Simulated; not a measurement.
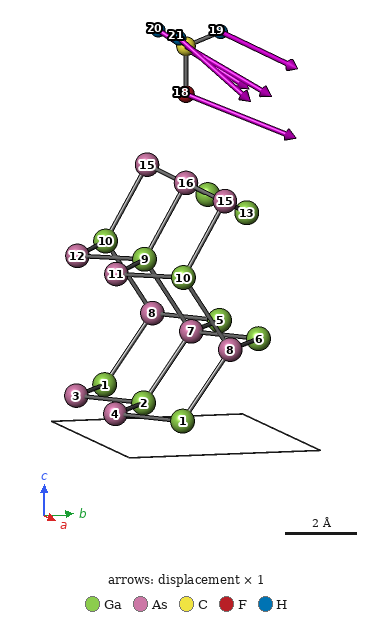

A constrained relaxation of a slab of composition Ga$_{8}$As$_{8}$H$_{3}$CF (cut from the F-43m phase). The starting structure is drawn; purple arrows show the displacements, at their true length.

Style: ball-and-stick. Shown: the cell of the calculation, outlined in the plane, without the vacuum (origin shifted), slightly off an axis.

Case: 1 CH3F a cell, donor, over a top As site. The slab is the (1 1 0) face of GaAs with CH3F on it. 8 atoms are held fixed.

Method: DFT PBE+D3(BJ), scalar-relativistic, plane waves, PAW. Settings: plane-wave cutoff 420 eV; k-point mesh 2 × 3 × 1; occupations gaussian; smearing width 0.05 eV; no spin polarisation; dipole correction; atoms relaxed in a fixed cell; force threshold 0.04 eV/Å; at most 100 steps.

Question: What did the optimiser do to the structure, and how much energy did it gain?

Answer: The F atom moves most: 3.57 Å at 72° to the normal (−c side). By element the largest moves are F 3.57 Å, H 3.23 Å, C 3.07 Å, Ga 0.06 Å, As 0.01 Å. The cell stays as it was. Some distances before and after: C–F 1.381 → 1.414 Å, C–H 1.109 → 1.097 Å, As–Ga 2.439 → 2.449 Å, As–Ga 2.488 → 2.480 Å. Bond angles that change, for instance: F–C–H 109.5° → 107.3°, H–C–H 109.5° → 111.5°. Over 45 accepted moves (48 points after the start) the energy falls by 0.493 eV per cell of the calculation. The largest force component left free by the constraints goes from 1 to 0.028 eV/Å. 3 steps only repeated the SCF at the same geometry. The forces were under the threshold at step 18 (counted from 0), but the run went on from there. The run took 13 min on 4 threads of Intel(R) Xeon(R) 6975P-C (Granite Rapids), on a shared host, peak memory 2.9 GiB.

Limits of the set-up: the periodic images lie only 5.7 Å apart, so the values are limited by the cell's size.
